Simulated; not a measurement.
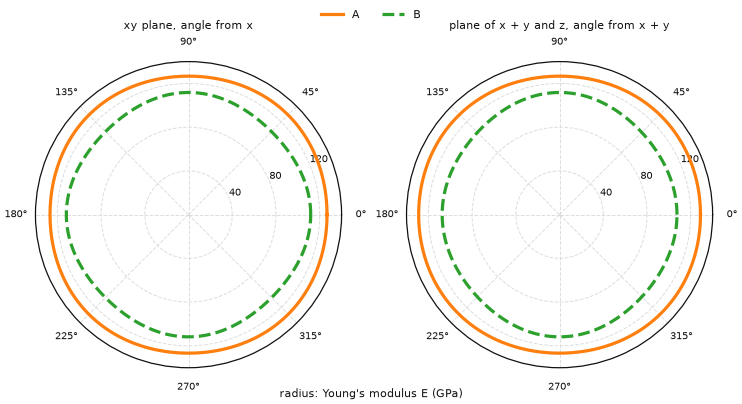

The figure compares two calculations of the directional Young's modulus. The first is for MgSe, space group Fm-3m (No. 225).

Starting cell:
```xyz
2
Lattice="0.0000 2.7255 2.7255 2.7255 0.0000 2.7255 2.7255 2.7255 0.0000" Properties=species:S:1:pos:R:3 pbc="T T T"
Se    2.7255    2.7255    2.7255
Mg    0.0000    0.0000    0.0000
```

Method: plane-wave DFT, no spin polarisation; elastic constants in Voigt order on the axes of the given cell. Level: PBEsol.

k mesh 6×6×6; occupations fixed; potentials built-in PAW; wave cutoff 420 eV; density cutoff 1680 eV; program settings xc grid level 2, xc grid task forces.

In the second, Se is replaced by S on all its sites, which gives MgS in the same structure (cell of 17.61 Å³/atom against 20.25).

**Which of A and B is the second calculation, and what did the change do?**

A. The bulk modulus rises from 64.8 to 74.3 GPa (+15 %), the shear modulus rises from 44.3 to 53.0 GPa (+20 %), the least Young's modulus over all directions rises from 106.0 to 126.7 GPa (+20 %) and the largest rises from 111.8 to 129.6 GPa (+16 %).

Run times: of two timed runs behind this (PBEsol elastic-constant; inputs of 2 atoms), the shorter took 2.9 s of wall time and the longer 4.2 s, on 2 threads of Arm Neoverse V1 or Arm Neoverse V2. The hosts were shared with other jobs. The program was a development build.
